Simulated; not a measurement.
Here is a crystal structure:

```xyz
2
Lattice="2.9247 0.0000 0.0000 0.0000 2.9247 0.0000 0.0000 0.0000 3.1791" Properties=species:S:1:pos:R:3 pbc="T T T"
Ti    0.0000    0.0000    0.0000
Al    1.4624    1.4624    1.5895
```

Say what kind of structure these coordinates give.

Answer. The stoichiometry is TiAl. It is primitive tetragonal, space group P4/mmm (No. 123). The cell holds 2 atoms (1 Ti, 1 Al), Z = 1.

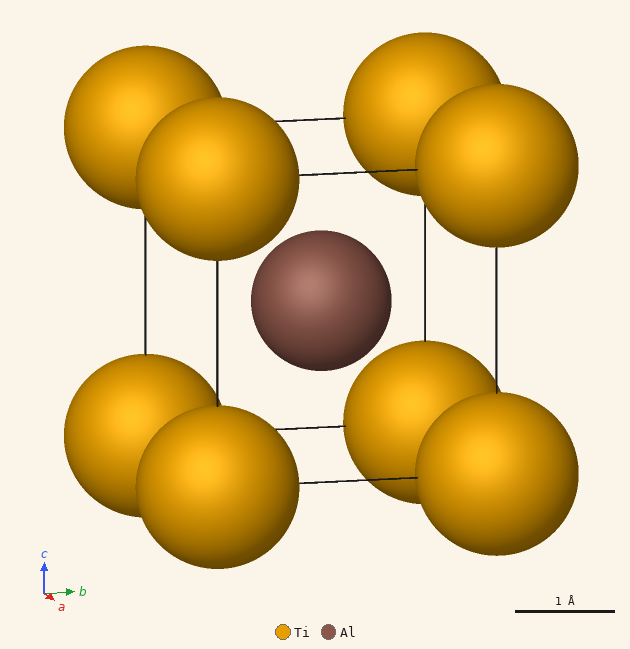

This spheres-only model is shown slightly off an axis. The box is the conventional unit cell; atoms on or close to its faces, edges and corners are drawn wherever they repeat.

The initial geometry was a structure listed in the Materials Project. The cell was then strained or its atoms displaced on purpose. It was run through an electronic-structure code as a DFT input.

At this level of theory the run's own cell isn't at rest (compressed, at 23 GPa), so its distances can differ from those at equilibrium, the more so the softer the solid.

Timing: the PBEsol single point behind this (2 atoms in its input) took 3.2 s of wall time on one thread of AMD EPYC 9R45 (Zen 5), with a peak memory of 0.44 GiB. The host was shared, and the program was a development build.
